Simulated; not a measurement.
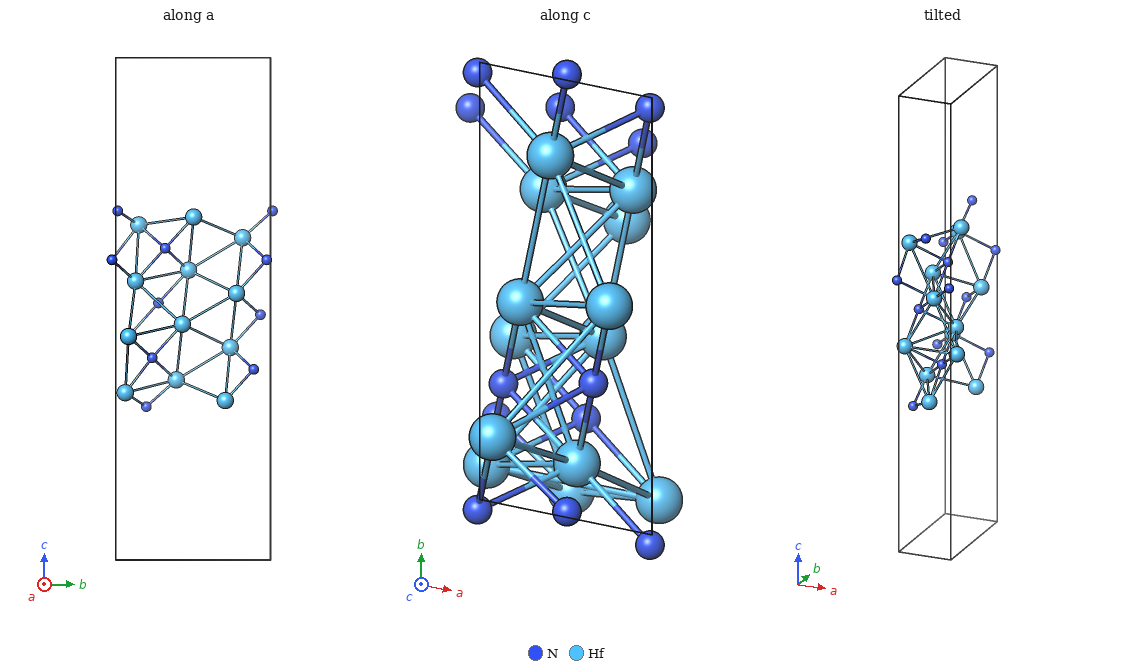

Ball-and-stick model, viewed along the a axis, along the c axis and slightly off an axis. The box is the simulation cell; atoms on or close to its faces, edges and corners are drawn wherever they repeat. Some neighbours outside the box are added. Cell: a = 3.226 Å, b = 8.013 Å, c = 25.478 Å, α = 90.00°, β = 90.00°, γ = 101.61°.

Describe the crystal.

Chemical formula Hf$_{3}$N$_{2}$. The cell comprises 4 formula units: 12 Hf, 8 N. Neighbours within bonding distance: Hf 9 to 18 (mean 13.7) and N 3 to 6 (mean 5.2). Some metal-metal contacts may not be counted.

Provenance: a structure based on an entry of the Materials Project, from which, or from its relaxed cell, a slab was cut. The atoms were relaxed in a fixed cell with the program, DFT PBE, scalar-relativistic, plane waves, PAW.

Run time: the PBE relaxation behind this (20 atoms in its input) took 38 min of wall time on 4 threads of Intel Xeon at 2.5 GHz (Skylake/Cascade Lake), with a peak memory of 4.4 GiB. The host was shared, and the program was a development build.
